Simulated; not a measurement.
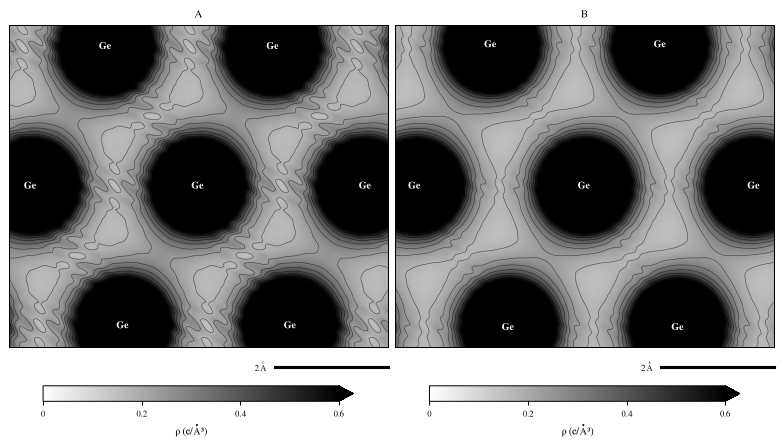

Ge. The valence pseudo-density of two cells that differ in size, on the (001) plane of each (indices in the axes of the calculation cell), at one length scale and on one colour scale; one has 20.0 and the other 20.8 Å³ an atom.

The calculation used an electronic-structure code, Kohn-Sham DFT of a periodic cell, LDA, built-in PAW.

The larger cell:

```
Ge
1.0
     1.42455   -2.65152    0.00000
     1.42455    2.65152    0.00000
     0.00000    0.00000    2.75115
Ge
1
Cartesian
  1.4246 0.0000 0.0000
```

The smaller cell: a = 2.972 Å, b = 2.972 Å, c = 2.716 Å, α = 90.00°, β = 90.00°, γ = 123.51°.

**Which is the denser cell? Describe the effect of the change.**

Panel A is the smaller cell, by 4 % in volume. From the larger cell to the smaller, one Ge–Ge contact goes from 2.85 to 2.81 Å, and the density at its midpoint from 0.23 to 0.25 e/Å³; the pressure goes from −8 to −7 GPa.

Cost: of two timed runs behind this (LDA single point), the shorter took 7 s of wall time and the longer 7.8 s, on 2 threads of Intel Xeon at 2.5 GHz (Skylake/Cascade Lake). The hosts were shared, and the program was a development build.
